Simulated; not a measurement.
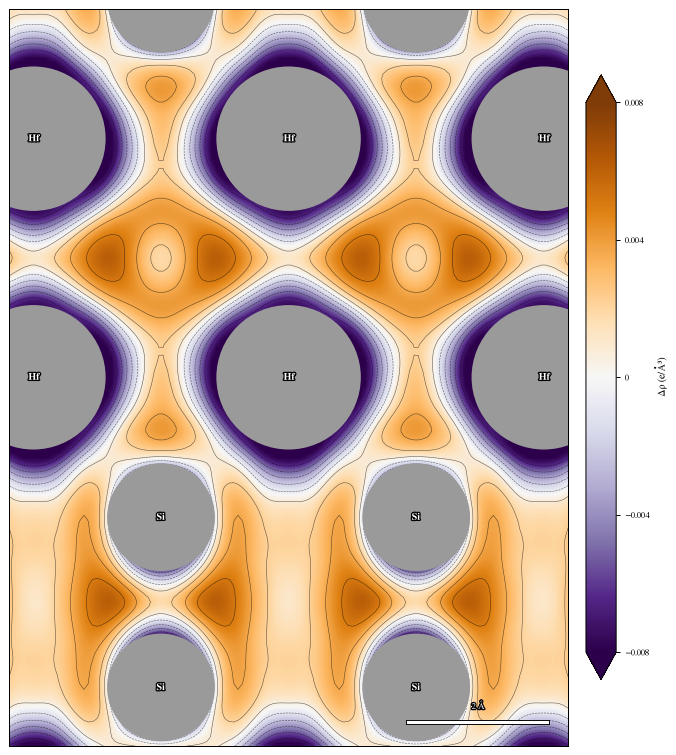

Hf₃Si₂: difference of two self-consistent densities at the same geometry, ρ(r2SCAN) − ρ(PBE), on the (11̄0) plane of the conventional cell. Grey discs cover the cores, where the PAW densities can't be compared. Cores are masked to 1.0 Å (Hf) and 0.8 Å (Si).

Space group P4/mbm. The cell comes from a database of computed structures, not from a measurement.

Both runs: unnamed code, scalar-relativistic, plane waves and PAW, same cutoff, k-points and PAW files (made with PBE).

Question: What differs between the two levels of theory?

Answer: Against PBE, and outside the masked cores, the largest gain, 0.006 e/Å³, lies 1.4 Å from a silicon nucleus and 2.0 Å from a hafnium one, and the largest loss lies at the edge of the masked core of Hf.
- Bader charges are Hf +0.84 to +1.11 and Si −1.53 e with PBE and Hf +0.96 to +1.22 and Si −1.70 e with r2SCAN. Among metals such charges hang on how the charge between the atoms is shared out.
- At this volume the pressure is 2 GPa with PBE and 0 GPa with r2SCAN.

Run times: of two timed runs behind this (inputs of 10 atoms), the shorter took 2 min of wall time and the longer 2.3 min, on 2 threads of Arm Neoverse V1. Launch command: `dft run input.yaml --threads 2 --pin off --max-ram 4096MiB --backend cpu --events-out ev --progress --plain --runs-dir out`. The hosts were shared, and the program was a development build.
